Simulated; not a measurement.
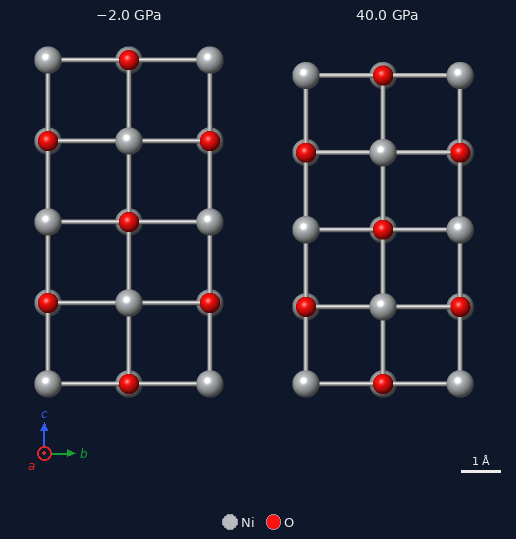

A crystal of NiO (set up in Fm-3m), relaxed (cell and atoms) at several target pressures. The picture shows the first and the last member. A ball-and-stick model of the conventional cell (4 times the calculation's cell), repeated 1 × 1 × 2 with one cell outlined, seen along the a axis. Lengths and directions refer to the drawn axes.

Computed with an electronic-structure code: DFT r2SCAN, scalar-relativistic, plane waves, PAW. Settings: plane-wave cutoff 500 eV; k-point mesh 12 × 12 × 12 at −2.0 to 20.0, 16 × 16 × 16 at 40.0 GPa; occupations gaussian; smearing width 0.02 eV; collinear spin; cell and atoms relaxed; force threshold 0.008 eV/Å.

```csv
pressure (GPa),volume (Å³/atom),a (Å),band gap (eV)
−2.0,9.273,4.202,0.86
0.0,9.186,4.189,0.82
2.0,9.102,4.176,0.79
5.0,?,?,?
10.0,8.803,4.130,0.67
20.0,8.495,4.081,0.53
40.0,8.009,4.002,0.27
```

Estimate the missing row from the others, and compare with the calculation.

Answer. Murnaghan's form V = V₀(1 + B′P/B₀)^(−1/B′), with V₀ = 9.186 Å³ from the row at zero pressure, fits the other rows with B₀ = 215 GPa and B′ = 4.24 (largest miss 0.002 Å³). At 5.0 GPa it gives 9.186 × (1 + 4.24 × 5.0/215)^(−1/4.24) = 8.985 Å³ per atom. The calculation gives 8.982 Å³/atom (a = 4.157 Å). The estimate is 0.003 Å³/atom too high. For the gap a parabola through the rows 0.0, 2.0, 10.0 gives 0.75 eV, and the calculation 0.75 eV (semilocal gaps, lower than measured ones as a rule). From the first member to the last: Ni–O 2.101 → 2.001 Å.

The whole series:

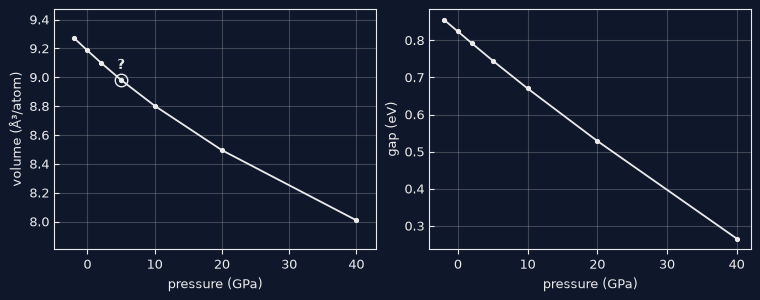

The cells carry a magnetic moment (2.0 to 1.9 μB per cell, summed over the sites, first to last member); only the order that this cell allows was tried.

Time and hardware: 7 of the runs behind this (inputs of 2 atoms) took 19 to 59 s of wall time each (median 34 s), on one thread of Arm Neoverse V2 or Intel Xeon Platinum 8259CL (Skylake/Cascade Lake). For example: r2SCAN cell relaxation, 45 s. Launch command: `dft run input.yaml --threads 1 --pin off --max-ram 2560MiB --backend cpu --events-out ev --progress --plain --runs-dir out`. The hosts were shared, and the program was a development build.
